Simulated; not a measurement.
**Ag: a failed or faulty run and its cure**

System: Ag (P6₃/mmc, 2 atoms in the cell).
Method of run A: DFT, PBE, plane waves, PAW, no spin polarisation.

The structure derives from an entry of the Crystallography Open Database. Some settings of this run were made unusual or wrong on purpose. Text and figures count atoms from 1; the logs count them from 0 in places.

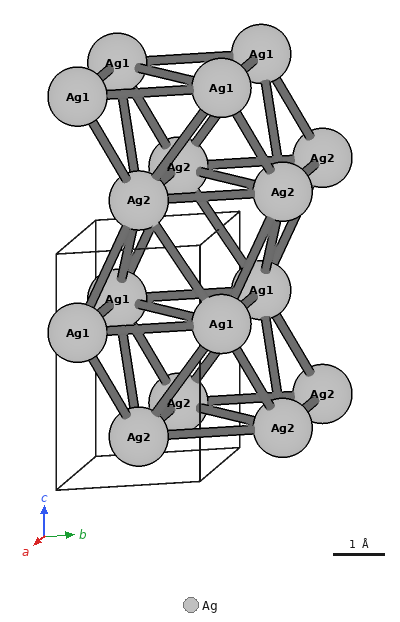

**Figure 1.** The starting structure (ball-and-stick view of the cell of the calculation, repeated 2 × 2 × 2, seen slightly off an axis; atoms are numbered from 1 in the order of the input). An atom can appear more than once, as a periodic image.

Input file, run A:
```yaml
crystal:
  lattice:
    - [2.93, 0.0, 0.0]
    - [-1.465, 2.5374544331, 0.0]
    - [0.0, 0.0, 4.79]
  atoms:
    - { symbol: Ag, position: [0.6666666667, 0.3333333333, 0.75] }
    - { symbol: Ag, position: [0.3333333333, 0.6666666667, 0.25] }
hamiltonian:
  xc: pbe
  pseudopotentials: { kind: paw }
kpoints:
  mp_grid: { grid: [1, 1, 1] }
scf:
  occupations: { method: fermi_dirac, width: 0.05 }
  max_iter: 75
output:
  forces: true
  stress: true
  eigenvalues: true
relax:
  f_tol: 0.01
  max_steps: 40
  cell: { stress_tol: 0.05 }
```

Launched with:
```bash
dft run input.yaml --threads 2 --pin off --max-ram 5632MiB --backend cpu --events-out ev --progress --plain --runs-dir out
```

Hardware: 2 threads of Arm Neoverse V2, 24 GiB of memory available, shared host.

Output, shortened to warnings, some set-up lines, iterations and results (run A):
```
Basis set: ecut = 420 eV, 701 PW (Γ), exchange–correlation on 40×40×72 points (8 copies of the dense FFT grid, shifted against one another)
Symmetry: 24 space group operations
k-points: 1
Initial density: superposition of atomic densities (neutral atoms: chi_scale 0, normalization atom), corrected by the library's trained network
[...]
SCF iter   1: F=—  HF=-15188.968433 eV  |F-HF|=—  |Δ(HF+E_count)|=         —  Δρ=5.61e-2  dr2=8.82e-1  ethr=1.77e-3  ⟨swp⟩=5.0  Hψ=93  notcnv=0
SCF iter   2: F=—  HF=-15188.726743 eV  |F-HF|=—  |Δ(HF+E_count)|=   2.42e-1  Δρ=2.63e-2  dr2=1.40e-1  ethr=1.77e-3  ⟨swp⟩=2.0  Hψ=45  notcnv=0
SCF iter   3: F=—  HF=-15188.707928 eV  |F-HF|=—  |Δ(HF+E_count)|=   1.88e-2  Δρ=1.11e-2  dr2=3.74e-2  ethr=3.69e-4  ⟨swp⟩=2.0  Hψ=42  notcnv=0
SCF iter   4: F=—  HF=-15188.697803 eV  |F-HF|=—  |Δ(HF+E_count)|=   1.01e-2  Δρ=1.61e-3  dr2=3.79e-4  ethr=9.83e-5  ⟨swp⟩=2.0  Hψ=45  notcnv=0
SCF iter   5: F=—  HF=-15188.698012 eV  |F-HF|=—  |Δ(HF+E_count)|=   2.09e-4  Δρ=1.39e-4  dr2=2.24e-6  ethr=9.97e-7  ⟨swp⟩=3.0  Hψ=51  notcnv=0
[... 68 lines ...]
SCF iter   2: F=—  HF=-15189.136622 eV  |F-HF|=—  |Δ(HF+E_count)|=   2.69e-6  Δρ=1.51e-6  dr2=1.57e-10  ethr=1.79e-12  ⟨swp⟩=2.0  Hψ=42  notcnv=0
SCF iter   3: F=—  HF=-15189.136622 eV  |F-HF|=—  |Δ(HF+E_count)|=  1.95e-10  Δρ=4.06e-7  dr2=2.86e-11  ethr=1.00e-12  ⟨swp⟩=2.0  Hψ=32  notcnv=0
SCF iter   4: F=-15189.136622 eV  HF=-15189.136622 eV  |F-HF|=3.64e-12  |Δ(HF+E_count)|=  1.27e-11  Δρ=5.95e-8  dr2=3.00e-13  ethr=1.00e-12  ⟨swp⟩=5.0  Hψ=104  notcnv=0
SCF 11 converged in 4 iterations: F = -15189.136622 eV  dr2 = 3.00e-13
relax step  11: F+E_penalty+E_count = -15189.13662220 eV  Δ(F+E_penalty+E_count) = -3.165e-10 eV  max|allowed force component| = 7.539e-27 eV/Å  Δτ_max = 0.0000 Å  P = -0.002 …
basis re-selected at this cell: Δ(F+E_penalty+E_count) = -3.165e-10 eV, ΔP = +0.000 GPa vs the last step (what re-selecting the basis moved, of the pressure what is left beyond the Pulay correction that the steps carried, after the strain that the cell walked since its last selection, with what the …
SCF converged after 4 iterations
Free energy (F): -15189.136622 eV
Harris-Foulkes:  -15189.136622 eV  (|F-HF|=3.64e-12)
Internal energy: -15189.136622 eV  (E = F + TS)
E sigma→0 (E₀):  -15189.136622 eV
Fermi energy:    20.105179 eV
--- Per-component energies (eV) ---
  E_band       = -350.095333
  E_kinetic    = 1064.500570
  E_local      = -4037.019479  (includes V_loc(G=0)·N_el)
  E_nonlocal   = 161.007922
  E_hartree    = 1886.300103
  E_xc         = -374.684090
  E_vxc        = -476.443884  (∫ρ·V_xc dr)
  E_paw        = -7810.061750  (= ΣΔE_a)
  E_vpaw       = -834.741329  (= ΣTr[D̂ρ^β])
  E_aug_tail   = 0.000654  (compensation charges beyond the density's cutoff)
  E_ewald      = -6079.180552
  E_smearing   = -0.000000  (= −TS)
  E_closure    = -0.000000  (closes the sum)
  Σ components = -15189.136622   (vs F -15189.136622, Δ=0.00e0)
--- Forces (eV/Å), atoms counted from 1 ---
  atom   1  Ag    -0.00000000     0.00000000    -0.00000000
  atom   2  Ag     0.00000000    -0.00000000    -0.00000000
  max |Σ_I F_I| component: 2.15e-27 eV/Å
--- Stress (GPa, compression-positive) ---
       -0.001734       0.000000       0.000000
        0.000000      -0.001734       0.000000
        0.000000       0.000000      -0.003358
  P = ⅓ Tr σ = -0.0023 GPa (-0.023 kbar)
--- Relaxed structure (9 steps of the walk, 8 accepted, 2 SCFs on fresh bases) ---
  F+E_penalty+E_count = -15189.13662220 eV   max|allowed force component| = 7.539e-27 eV/Å   (the final SCF, on the basis selected at the relaxed cell)
  cell:  # Å, volume = 29.7343 Å³
    - [2.9479538895693365, 8.990798062815502e-39, 0.0]
    - [-1.4739769447846682, 2.553002957552191, -7.938195324882034e-18]
    - [0.0, -1.4985079184187782e-17, 3.9508071963888893]
  atoms:
    - { symbol: Ag, position: [0.6666666666666665, 0.33333333333333326, 0.7499999999999999] }
    - { symbol: Ag, position: [0.33333333333333326, 0.6666666666666665, 0.24999999999999994] }
```

Question: What should be changed in this input?

Answer: The input was spoiled on purpose: one k-point for a small cell (`kpoints.mp_grid.grid`). One point cannot sample the zone of a small cell. The run converged all the same; its numbers are those of the faulty input and shouldn't be used. The mesh needn't hold the band edges, so the true gap of this method can differ.

A run of the same system that converges differs from this input as follows (lines with − go, lines with + come):
```diff
-  mp_grid: { grid: [1, 1, 1] }
+  mp_grid: { grid: [10, 10, 6] }
-  max_iter: 75
```

Output, shortened to warnings, some set-up lines, iterations and results (run B):
```
Basis set: ecut = 420 eV, 701 PW (Γ), exchange–correlation on 40×40×72 points (8 copies of the dense FFT grid, shifted against one another)
Symmetry: 24 space group operations
k-points: 56 of 600
Initial density: superposition of atomic densities (neutral atoms: chi_scale 0, normalization atom), corrected by the library's trained network
[...]
SCF iter   1: F=—  HF=-15181.091326 eV  |F-HF|=—  |Δ(HF+E_count)|=         —  Δρ=1.38e-3  dr2=3.21e-4  ethr=1.77e-3  ⟨swp⟩=4.9  Hψ=4843  notcnv=0
SCF iter   2: F=—  HF=-15181.092089 eV  |F-HF|=—  |Δ(HF+E_count)|=   7.63e-4  Δρ=6.63e-4  dr2=4.67e-5  ethr=8.44e-7  ⟨swp⟩=3.0  Hψ=3028  notcnv=0
SCF iter   3: F=—  HF=-15181.092181 eV  |F-HF|=—  |Δ(HF+E_count)|=   9.23e-5  Δρ=1.82e-4  dr2=6.05e-6  ethr=1.23e-7  ⟨swp⟩=2.0  Hψ=1928  notcnv=0
SCF iter   4: F=-15181.092186 eV  HF=-15181.092186 eV  |F-HF|=1.37e-7  |Δ(HF+E_count)|=   4.58e-6  Δρ=2.59e-5  dr2=8.32e-8  ethr=1.59e-8  ⟨swp⟩=2.0  Hψ=1901  notcnv=0
SCF iter   5: F=-15181.092186 eV  HF=-15181.092186 eV  |F-HF|=7.44e-10  |Δ(HF+E_count)|=   1.53e-7  Δρ=1.96e-6  dr2=5.95e-10  ethr=2.19e-10  ⟨swp⟩=2.1  Hψ=1927  notcnv=0
[... 33 lines ...]
SCF iter   6: F=-15181.092970 eV  HF=-15181.092970 eV  |F-HF|=3.64e-12  |Δ(HF+E_count)|=  1.82e-12  Δρ=7.17e-9  dr2=3.67e-15  ethr=1.00e-12  ⟨swp⟩=1.0  Hψ=1288  notcnv=0
SCF iter   7: F=-15181.092970 eV  HF=-15181.092970 eV  |F-HF|=3.64e-12  |Δ(HF+E_count)|=    0.00e0  Δρ=6.33e-10  dr2=4.20e-17  ethr=1.00e-12  ⟨swp⟩=1.0  Hψ=1288  notcnv=0
SCF iter   8: F=-15181.092970 eV  HF=-15181.092970 eV  |F-HF|=5.46e-12  |Δ(HF+E_count)|=  3.64e-12  Δρ=9.58e-11  dr2=2.32e-18  ethr=1.00e-12  ⟨swp⟩=2.0  Hψ=3097  notcnv=0
SCF 5 converged in 8 iterations: F = -15181.092970 eV  dr2 = 2.32e-18
relax step   5: F+E_penalty+E_count = -15181.09296957 eV  Δ(F+E_penalty+E_count) = -9.655e-5 eV  max|allowed force component| = 2.313e-17 eV/Å  Δτ_max = 0.0000 Å  P = -0.002 …
basis re-selected at this cell: Δ(F+E_penalty+E_count) = -9.655e-5 eV, ΔP = -0.003 GPa vs the last step (what re-selecting the basis moved, of the pressure what is left beyond the Pulay correction that the steps carried, after the strain that the cell walked since its last selection, with what the …
SCF converged after 8 iterations
Free energy (F): -15181.092970 eV
Harris-Foulkes:  -15181.092970 eV  (|F-HF|=5.46e-12)
Internal energy: -15181.087626 eV  (E = F + TS)
E sigma→0 (E₀):  -15181.090298 eV
Entropy (-TS):   -0.005344 eV (-2.672 meV/atom)
Fermi energy:    16.245174 eV
--- Per-component energies (eV) ---
  E_band       = -504.324932
  E_kinetic    = 1054.042406
  E_local      = -4544.117996  (includes V_loc(G=0)·N_el)
  E_nonlocal   = 160.194459
  E_hartree    = 2059.083547
  E_xc         = -369.400441
  E_vxc        = -469.326978  (∫ρ·V_xc dr)
  E_paw        = -7804.169281  (= ΣΔE_a)
  E_vpaw       = -823.284567  (= ΣTr[D̂ρ^β])
  E_aug_tail   = 0.000651  (compensation charges beyond the density's cutoff)
  E_ewald      = -5736.720970
  E_smearing   = -0.005344  (= −TS)
  E_closure    = 0.000000  (closes the sum)
  Σ components = -15181.092970   (vs F -15181.092970, Δ=0.00e0)
--- Forces (eV/Å), atoms counted from 1 ---
  atom   1  Ag     0.00000000    -0.00000000    -0.00000000
  atom   2  Ag     0.00000000     0.00000000     0.00000000
  max |Σ_I F_I| component: 3.47e-18 eV/Å
--- Stress (GPa, compression-positive) ---
        0.007127       0.000000      -0.000000
        0.000000       0.007127      -0.000000
        0.000000      -0.000000      -0.021105
  P = ⅓ Tr σ = -0.0023 GPa (-0.023 kbar)
--- Relaxed structure (4 steps of the walk, 4 accepted, 1 SCFs on fresh bases) ---
  F+E_penalty+E_count = -15181.09296957 eV   max|allowed force component| = 2.313e-17 eV/Å   (the final SCF, on the basis selected at the relaxed cell)
  cell:  # Å, volume = 35.8487 Å³
    - [2.9432195749499743, -2.858619774819524e-34, -2.2868958198556196e-34]
    - [-1.4716097874749872, 2.5489029208223157, 9.976137534357752e-20]
    - [-3.738645384670099e-34, 1.883214065495674e-19, 4.7785659670543135]
  atoms:
[...]
```

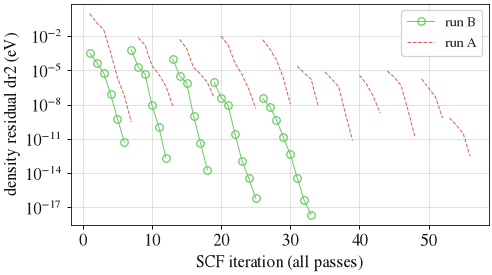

**Figure 2.** Convergence of the two runs: density residual dr2 against the SCF iteration. A break in a curve parts two SCF passes. Run B takes 33 iterations in all, and run A takes 56.

The two runs side by side:

| quantity | run A | run B |
| --- | --- | --- |
| outcome | converged | converged |
| free energy per atom (eV) | −7594.5683 | −7590.5465 |
| energy per atom, smearing taken to zero (eV) | −7594.5683 | −7590.5451 |
| gap on the mesh (eV) | 4.11 | 0.00 |
| pressure (GPa) | 0.00 | 0.00 |
| volume per atom (Å³) | 14.87 | 17.92 |
| largest force (eV/Å) | 0.000 | 0.000 |
| SCF iterations | 56 | 33 |
| irreducible k-points | 1 | 56 |
| wall time (shared host) | 1.5 s | 5.3 s |

The free energy of run B is 4021.8 meV per atom higher, which comes mainly from the change of mesh; a solver setting shouldn't move a converged energy. The gap of 4.11 eV on the mesh closes. Between meshes this is a matter of sampling: the true gap is no larger than the smaller value. The volume per atom goes from 14.87 to 17.92 Å³. The SCF takes 33 iterations over all geometry steps against 56. The irreducible k-points go from 1 to 56.
